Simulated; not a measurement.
Input file:

```
crystal:
  lattice:
    - [1.5646875536, 0.9033727802, 4.6857952251]
    - [-1.5646875536, 0.9033727802, 4.6857952251]
    - [0.0, -1.8067455605, 4.6857952251]
  atoms:
    - { symbol: Li, position: [0.1156605954, 0.0053462229, -0.0981510219] }
    - { symbol: C, position: [0.4607329208, 0.4975043783, 0.5320034599] }
    - { symbol: "N", position: [0.376616773, 0.4133882305, 0.4478873121] }
    - { symbol: O, position: [0.5469897107, 0.5837611682, 0.6182602498] }
basis:
  ecutwfc: 420
kpoints:
  mp_grid: { grid: [12, 12, 12] }
hamiltonian:
  xc: lda
scf:
  occupations: { method: gaussian, width: 0.05 }
output:
  forces: true
  stress: true
  eigenvalues: true
  write_density: true
  write_potential: true
  elf: true
  volumetric_format: npy
```

Command:

```sh
dft run input.yaml --threads 1 --pin off --max-ram 2560MiB --backend cpu --events-out ev --progress --plain --runs-dir out
```

Below, planes, directions and counts refer to the conventional cell (a = 3.13 Å, b = 3.13 Å, c = 5.02 Å, α = 71.85°, β = 71.85°, γ = 60.00°).

Space group P1; a structure from a database of computed crystals, not necessarily the ambient phase; changed on purpose from its base cell (atom 1 moved 0.45 A); not relaxed (largest force 1.4 eV/Å); computed pressure about 3 GPa in this cell.

Theory: DFT LDA, scalar-relativistic, plane waves, PAW.

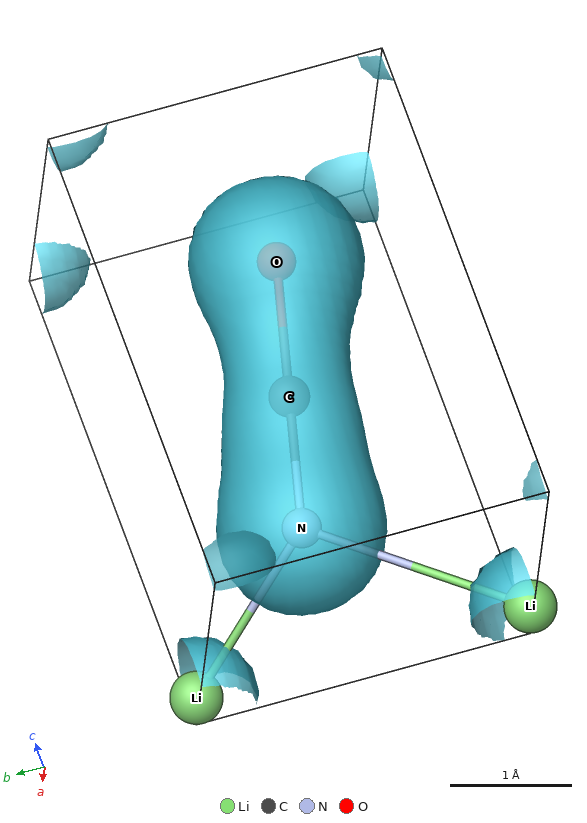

LiCNO. Isosurface of the valence charge density (pseudo) at 1 e/Å³ (cyan), seen at an oblique angle. Sticks mark near contacts.

Core electrons are frozen (PAW), and the valence fields are smoothed inside the atomic spheres.

### How is the density connected at this value?

At this value the density breaks into separate islands; it holds about 65 % of the electrons treated as valence (semicore included). It bridges the shortest C–N (1.18 Å) and C–O (1.21 Å) contacts, where the density stays above the isovalue. It is pinched off along the shortest Li–N (1.76 Å) and Li–O (1.92 Å) contacts. On the grid the lowest density along these lines, outside the cores, is 3.2 e/Å³ (C–N, 1.18 Å), 3.1 e/Å³ (C–O, 1.21 Å), 0.47 e/Å³ (Li–N, 1.76 Å) and 0.28 e/Å³ (Li–O, 1.92 Å).

### Does the calculation give a band gap?

It is gapped, with a Kohn–Sham gap of 4.5 eV on the k-point mesh, an upper bound to the gap of this method.

Timing: the LDA single point behind this (4 atoms in its input) needed 94 s on one thread of Intel Xeon at 2.5 GHz (Skylake/Cascade Lake), with a peak memory of 0.78 GiB. The host was shared with other jobs. The program was a development build.
